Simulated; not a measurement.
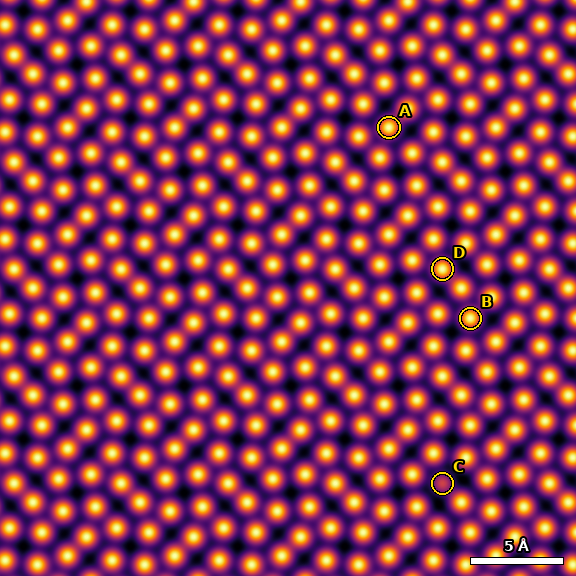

Z-contrast image of Ge (P4_32_12, No. 96) along [001]. Simulation: incoherent imaging, intensity Z^1.7 per atom, probe width 0.96 Å, thin sample. The probe carries 15 % of its weight in a tail 2.5 times as wide. The display is stretched by a gamma of 0.8; percentages refer to the linear signal.

The sample is 2 repeats (14.0 Å) thick. One point defect was put into the perfect crystal, without relaxing the atoms around it. Brightness is counted from the darkest point of the image. Host structure: coordinates from a relaxation with the program, DFT PBEsol, scalar-relativistic, plane waves, PAW.

> Which ringed column holds the defect, and does it scatter more or less than its equals?

C; it scatters less. The column holds 2 atoms (Ge) through the sample, and one Ge atom is missing, so its peak drops to about 45 % of that of its equals.

Time and hardware: the PBEsol cell relaxation behind this (12 atoms in its input) took 5.7 min of wall time on one thread (processor not recorded). The program was a development build.
